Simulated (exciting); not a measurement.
# CaSe (F-43m) in exciting: further runs

Runs on CaSe. Level: PBE. Tasks: single point.

Program: exciting sodium. These are calculated values, not measurements. Logs are shortened: lines on timing, memory, paths and dates and some standing lists are left out, and cuts for length are marked.

## Step 1: Starting point

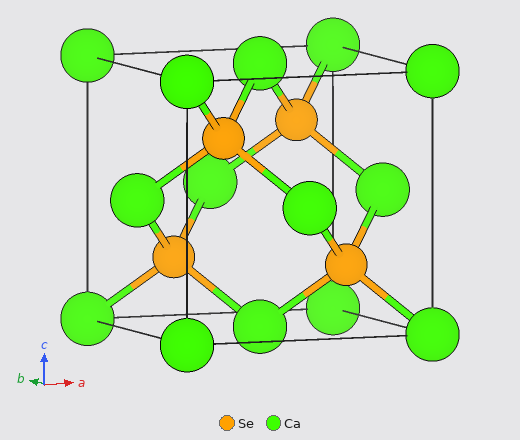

The structure, seen slightly off an axis (selenium orange, calcium green).

The cell comes from a database or a generator and needn't be the stable form of this composition.

## Step 2: Single point, PBE

Input file input.xml:

```xml
<input>
  <title>CaSe</title>
  <structure speciespath="./" tshift="false">
    <crystal scale="1">
      <basevect>0.000000000000 6.236096211265 6.236096211265</basevect>
      <basevect>6.236096211265 0.000000000000 6.236096211265</basevect>
      <basevect>6.236096211265 6.236096211265 0.000000000000</basevect>
    </crystal>
    <species speciesfile="Se.xml" rmt="2">
      <atom coord="0.250000000000 0.250000000000 0.250000000000"/>
    </species>
    <species speciesfile="Ca.xml" rmt="2.2">
      <atom coord="0.000000000000 0.000000000000 0.000000000000"/>
    </species>
  </structure>
  <groundstate do="fromscratch" ngridk="7 7 7" rgkmax="9" gmaxvr="14" lmaxapw="10" lmaxmat="10" lmaxvr="8" xctype="GGA_PBE" stype="Gaussian" swidth="0.00073499" nempty="10" ValenceRelativity="iora*" epsengy="1e-05" epspot="1e-05" maxscl="60" tforce="true" outputlevel="low"/>
</input>
```

Potentials or basis: all-electron LAPW+lo, shipped species files, valence relativity iora*.

Started as:

```
OMP_NUM_THREADS=1 exciting_smp
```

INFO.OUT:

```text
================================================================================
EXCITING SODIUM started
All units are atomic (Hartree, Bohr, etc.)
================================================================================

********************************************************************************
* Ground-state run starting from atomic densities                              *
********************************************************************************

++++++++++++++++++++++++++++++++++++++++++++++++++++++++++++++++++++++++++++++++
+ Starting initialization                                                      +
++++++++++++++++++++++++++++++++++++++++++++++++++++++++++++++++++++++++++++++++

 Lattice vectors (cartesian) :
      0.0000000000      6.2360962113      6.2360962113
      6.2360962113      0.0000000000      6.2360962113
      6.2360962113      6.2360962113      0.0000000000

 Reciprocal lattice vectors (cartesian) :
     -0.5037755267      0.5037755267      0.5037755267
      0.5037755267     -0.5037755267      0.5037755267
      0.5037755267      0.5037755267     -0.5037755267

 Unit cell volume                           :     485.0297934649
 Brillouin zone volume                      :       0.5114123231

 Species :    1 (Se)
     parameters loaded from                 :    Se.xml
     name                                   :    selenium

     atomic positions (lattice) :
       1 :   0.25000000  0.25000000  0.25000000

 Species :    2 (Ca)
     parameters loaded from                 :    Ca.xml
     name                                   :    calcium

     atomic positions (lattice) :
       1 :   0.00000000  0.00000000  0.00000000

 Total number of atoms per unit cell        :       2

 Spin treatment                             :    spin-unpolarised

 Number of Bravais lattice symmetries       :      48
 Number of crystal symmetries               :      24

 k-point grid                               :       7    7    7
 Total number of k-points                   :      30
 k-point set is reduced with crystal symmetries

 R^MT_min * |G+k|_max (rgkmax)              :       9.00000000

 G-vector grid sizes                        :      40    40    40
 Total number of G-vectors                  :   22419

 Total nuclear charge                       :     -54.00000000
 Total electronic charge                    :      54.00000000

 Number of empty states                     :      10
 Total number of valence states             :      24

 Exchange-correlation type                  :      20
     Perdew-Burke-Ernzerhof, Phys. Rev. Lett. 77, 3865 (1996)
     Generalised gradient approximation (GGA)

 Smearing scheme                            :    Gaussian
 Smearing width                             :       0.00073499

++++++++++++++++++++++++++++++++++++++++++++++++++++++++++++++++++++++++++++++++
+ Ending initialization                                                        +
++++++++++++++++++++++++++++++++++++++++++++++++++++++++++++++++++++++++++++++++

********************************************************************************
* Groundstate module started                                                   *
********************************************************************************
 Output level for this task is set to low

++++++++++++++++++++++++++++++++++++++++++++++++++++++++++++++++++++++++++++++++
+ Self-consistent loop started                                                 +
++++++++++++++++++++++++++++++++++++++++++++++++++++++++++++++++++++++++++++++++
 Density and potential initialised from atomic data

++++++++++++++++++++++++++++++++++++++++++++++++++++++++++++++++++++++++++++++++
+ SCF iteration number :    1                                                  +
++++++++++++++++++++++++++++++++++++++++++++++++++++++++++++++++++++++++++++++++
 Total energy                               :     -3117.41445311
 _______________________________________________________________
 Fermi energy                               :         0.06215639
 DOS at Fermi energy (states/Ha/cell)       :         0.00000000
 Electron charge: Core leakage              :         0.00079361

 Estimated fundamental gap                  :         0.13559004
        valence-band maximum at   17      0.7143  0.2857  0.0000
     conduction-band minimum at    1      0.0000  0.0000  0.0000

++++++++++++++++++++++++++++++++++++++++++++++++++++++++++++++++++++++++++++++++
+ SCF iteration number :    2                                                  +
++++++++++++++++++++++++++++++++++++++++++++++++++++++++++++++++++++++++++++++++
 Total energy                               :     -3113.73026647
 _______________________________________________________________
 Fermi energy                               :         0.07529126
 DOS at Fermi energy (states/Ha/cell)       :         0.00000000
 Electron charge: Core leakage              :         0.00080344

 Estimated fundamental gap                  :         0.12436533
        valence-band maximum at   17      0.7143  0.2857  0.0000
     conduction-band minimum at    1      0.0000  0.0000  0.0000

 RMS change in effective potential (target) :  0.550458E-01  ( 0.100000E-04)
 Absolute change in total energy   (target) :   3.68419      ( 0.100000E-04)
 Charge distance                   (target) :  0.534195E-02  ( 0.100000E-04)
 Abs. change in max-nonIBS-force   (target) :   0.00000      ( 0.500000E-04)

++++++++++++++++++++++++++++++++++++++++++++++++++++++++++++++++++++++++++++++++
+ SCF iteration number :    3                                                  +
++++++++++++++++++++++++++++++++++++++++++++++++++++++++++++++++++++++++++++++++
 Total energy                               :     -3112.03570194
 _______________________________________________________________
 Fermi energy                               :         0.08309656
 DOS at Fermi energy (states/Ha/cell)       :         0.00000000
 Electron charge: Core leakage              :         0.00080473

 Estimated fundamental gap                  :         0.11908626
        valence-band maximum at   17      0.7143  0.2857  0.0000
     conduction-band minimum at    1      0.0000  0.0000  0.0000

 RMS change in effective potential (target) :  0.377789E-01  ( 0.100000E-04)
 Absolute change in total energy   (target) :   1.69456      ( 0.100000E-04)
 Charge distance                   (target) :  0.268709E-02  ( 0.100000E-04)
 Abs. change in max-nonIBS-force   (target) :   0.00000      ( 0.500000E-04)
[... 145 lines left out ...]
++++++++++++++++++++++++++++++++++++++++++++++++++++++++++++++++++++++++++++++++
+ SCF iteration number :   12                                                  +
++++++++++++++++++++++++++++++++++++++++++++++++++++++++++++++++++++++++++++++++
 Total energy                               :     -3110.76612602
 _______________________________________________________________
 Fermi energy                               :         0.09541945
 DOS at Fermi energy (states/Ha/cell)       :         0.00000000
 Electron charge: Core leakage              :         0.00079710

 Estimated fundamental gap                  :         0.11593292
        valence-band maximum at   17      0.7143  0.2857  0.0000
     conduction-band minimum at    1      0.0000  0.0000  0.0000

 RMS change in effective potential (target) :  0.249747E-08  ( 0.100000E-04)
 Absolute change in total energy   (target) :  0.405478E-05  ( 0.100000E-04)
 Charge distance                   (target) :  0.427595E-08  ( 0.100000E-04)
 Abs. change in max-nonIBS-force   (target) :   0.00000      ( 0.500000E-04)

++++++++++++++++++++++++++++++++++++++++++++++++++++++++++++++++++++++++++++++++
+ SCF iteration number :   13                                                  +
++++++++++++++++++++++++++++++++++++++++++++++++++++++++++++++++++++++++++++++++
 Total energy                               :     -3110.76612633
 _______________________________________________________________
 Fermi energy                               :         0.09541945
 DOS at Fermi energy (states/Ha/cell)       :         0.00000000
 Electron charge: Core leakage              :         0.00079710

 Estimated fundamental gap                  :         0.11593292
        valence-band maximum at   17      0.7143  0.2857  0.0000
     conduction-band minimum at    1      0.0000  0.0000  0.0000

 RMS change in effective potential (target) :  0.165401E-08  ( 0.100000E-04)
 Absolute change in total energy   (target) :  0.307571E-06  ( 0.100000E-04)
 Charge distance                   (target) :  0.548475E-09  ( 0.100000E-04)
 Abs. change in max-nonIBS-force   (target) :   0.00000      ( 0.500000E-04)

++++++++++++++++++++++++++++++++++++++++++++++++++++++++++++++++++++++++++++++++
| Convergency criteria checked for the last 2 iterations                       +
| Convergence targets achieved. Performing final SCF iteration                 +
++++++++++++++++++++++++++++++++++++++++++++++++++++++++++++++++++++++++++++++++
 Total energy                               :     -3110.76612646
 _______________________________________________________________
 Fermi energy                               :         0.09541945
 DOS at Fermi energy (states/Ha/cell)       :         0.00000000
 Electron charge: Core leakage              :         0.00079710

 Estimated fundamental gap                  :         0.11593292
        valence-band maximum at   17      0.7143  0.2857  0.0000
     conduction-band minimum at    1      0.0000  0.0000  0.0000

++++++++++++++++++++++++++++++++++++++++++++++++++++++++++++++++++++++++++++++++
+ Self-consistent loop stopped                                                 +
++++++++++++++++++++++++++++++++++++++++++++++++++++++++++++++++++++++++++++++++
 STATE.OUT is written

--------------------------------------------------------------------------------
- Writing atomic positions and forces                                          -
--------------------------------------------------------------------------------

 Atomic positions (lattice) :
 atom     1  Se  :     0.25000000    0.25000000    0.25000000
 atom     2  Ca  :     0.00000000    0.00000000    0.00000000

 Total atomic forces including IBS (cartesian) :
 atom     1  Se  :     0.00000000    0.00000000   -0.00000000
 atom     2  Ca  :    -0.00000000   -0.00000000    0.00000000

 Atomic force components including IBS (cartesian) :
 atom     1  Se  :     0.00000000   -0.00000000    0.00000000   HF force
                 :    -0.00000000    0.00000000    0.00000000   core correction
                 :     0.00000000   -0.00000000   -0.00000000   IBS correction
 atom     2  Ca  :    -0.00000000    0.00000000   -0.00000000   HF force
                 :     0.00000000   -0.00000000   -0.00000000   core correction
                 :    -0.00000000    0.00000000    0.00000000   IBS correction

********************************************************************************
* Groundstate module stopped                                                   *
********************************************************************************

================================================================================
| EXCITING SODIUM stopped                                                      =
================================================================================
```

It took 5.4 min on 1 thread of Arm Neoverse V2, shared host; peak memory 0.17 GiB.

What came out:

```yaml
Free_energy: -84648.2586 eV
Band_gap_on_the_k_mesh: 3.15 eV, indirect (least direct gap 3.24 eV)
```

Levels at points of the mesh, in eV from the valence-band top:
| k point | band 9 | band 10 | band 11 | band 12 | band 13 | band 14 | band 15 | band 16 | band 17 | band 18 |
| --- | --- | --- | --- | --- | --- | --- | --- | --- | --- | --- |
| (0.00, 0.00, 0.00) | -20.16 | -10.31 | -0.09 | -0.09 | -0.09 | 3.15 | 5.34 | 5.34 | 7.29 | 7.29 |

Caveat: an odd mesh through Γ misses points on the zone boundary, where band edges often lie.

## Step 3: Single point, PBE

Edit input.xml of step 2 so:

```diff
@@ -15,3 +15,3 @@
   </structure>
-  <groundstate do="fromscratch" ngridk="7 7 7" rgkmax="9" gmaxvr="14" lmaxapw="10" lmaxmat="10" lmaxvr="8" xctype="GGA_PBE" stype="Gaussian" swidth="0.00073499" nempty="10" ValenceRelativity="iora*" epsengy="1e-05" epspot="1e-05" maxscl="60" tforce="true" outputlevel="low"/>
+  <groundstate do="fromscratch" ngridk="7 7 7" rgkmax="9" gmaxvr="14" lmaxapw="10" lmaxmat="10" lmaxvr="8" xctype="GGA_PBE" stype="Gaussian" swidth="0.00183747" nempty="10" ValenceRelativity="iora*" epsengy="1e-05" epspot="1e-05" maxscl="60" tforce="true" outputlevel="normal"/>
 </input>
```

Potentials or basis: all-electron LAPW+lo, shipped species files, valence relativity iora*.

Started as:

```
OMP_NUM_THREADS=1 exciting_smp
```

INFO.OUT:

```text
================================================================================
EXCITING SODIUM started
All units are atomic (Hartree, Bohr, etc.)
================================================================================

********************************************************************************
* Ground-state run starting from atomic densities                              *
********************************************************************************

++++++++++++++++++++++++++++++++++++++++++++++++++++++++++++++++++++++++++++++++
+ Starting initialization                                                      +
++++++++++++++++++++++++++++++++++++++++++++++++++++++++++++++++++++++++++++++++

 Lattice vectors (cartesian) :
      0.0000000000      6.2360962113      6.2360962113
      6.2360962113      0.0000000000      6.2360962113
      6.2360962113      6.2360962113      0.0000000000

 Reciprocal lattice vectors (cartesian) :
     -0.5037755267      0.5037755267      0.5037755267
      0.5037755267     -0.5037755267      0.5037755267
      0.5037755267      0.5037755267     -0.5037755267

 Unit cell volume                           :     485.0297934649
 Brillouin zone volume                      :       0.5114123231

 Species :    1 (Se)
     parameters loaded from                 :    Se.xml
     name                                   :    selenium
     nuclear charge                         :     -34.00000000
     electronic charge                      :      34.00000000
[... 82 lines left out ...]
 Total energy                               :     -3117.41445311
 _______________________________________________________________
 Fermi energy                               :         0.06215639
 Kinetic energy                             :      3169.22207562
 Coulomb energy                             :     -6162.22593099
 Exchange energy                            :      -121.93650376
 Correlation energy                         :        -2.47409397
[... 409 lines left out ...]
 RMS change in effective potential (target) :  0.165401E-08  ( 0.100000E-04)
 Absolute change in total energy   (target) :  0.307571E-06  ( 0.100000E-04)
 Charge distance                   (target) :  0.548475E-09  ( 0.100000E-04)
 Abs. change in max-nonIBS-force   (target) :   0.00000      ( 0.500000E-04)

++++++++++++++++++++++++++++++++++++++++++++++++++++++++++++++++++++++++++++++++
| Convergency criteria checked for the last 2 iterations                       +
| Convergence targets achieved. Performing final SCF iteration                 +
++++++++++++++++++++++++++++++++++++++++++++++++++++++++++++++++++++++++++++++++
 Total energy                               :     -3110.76612646
 _______________________________________________________________
 Fermi energy                               :         0.09541945
 Kinetic energy                             :      3173.96301727
 Coulomb energy                             :     -6160.47076009
 Exchange energy                            :      -121.78563686
 Correlation energy                         :        -2.47274678
[... 14 lines left out ...]
 Estimated fundamental gap                  :         0.11593292
        valence-band maximum at   17      0.7143  0.2857  0.0000
     conduction-band minimum at    1      0.0000  0.0000  0.0000

++++++++++++++++++++++++++++++++++++++++++++++++++++++++++++++++++++++++++++++++
+ Self-consistent loop stopped                                                 +
++++++++++++++++++++++++++++++++++++++++++++++++++++++++++++++++++++++++++++++++
 STATE.OUT is written

--------------------------------------------------------------------------------
- Writing atomic positions and forces                                          -
--------------------------------------------------------------------------------

 Atomic positions (lattice) :
 atom     1  Se  :     0.25000000    0.25000000    0.25000000
 atom     2  Ca  :     0.00000000    0.00000000    0.00000000

 Total atomic forces including IBS (cartesian) :
 atom     1  Se  :     0.00000000    0.00000000   -0.00000000
 atom     2  Ca  :    -0.00000000   -0.00000000    0.00000000

 Atomic force components including IBS (cartesian) :
 atom     1  Se  :     0.00000000   -0.00000000    0.00000000   HF force
                 :    -0.00000000    0.00000000    0.00000000   core correction
                 :     0.00000000   -0.00000000   -0.00000000   IBS correction
 atom     2  Ca  :    -0.00000000    0.00000000   -0.00000000   HF force
                 :     0.00000000   -0.00000000   -0.00000000   core correction
                 :    -0.00000000    0.00000000    0.00000000   IBS correction

********************************************************************************
* Groundstate module stopped                                                   *
********************************************************************************

================================================================================
| EXCITING SODIUM stopped                                                      =
================================================================================
```

Wall time 5.3 min (1 thread of Arm Neoverse V2, shared host); peak memory 0.17 GiB.

What came out:

* Free energy: -84648.2586 eV
* Band gap on the k mesh: 3.15 eV, indirect (least direct gap 3.24 eV)
* All electrons inside the program's atomic spheres: Se 31.29; Ca 17.91 (radii Se 2.0, Ca 2.2 bohr)

Caveat: an odd mesh through Γ misses points on the zone boundary, where band edges often lie.
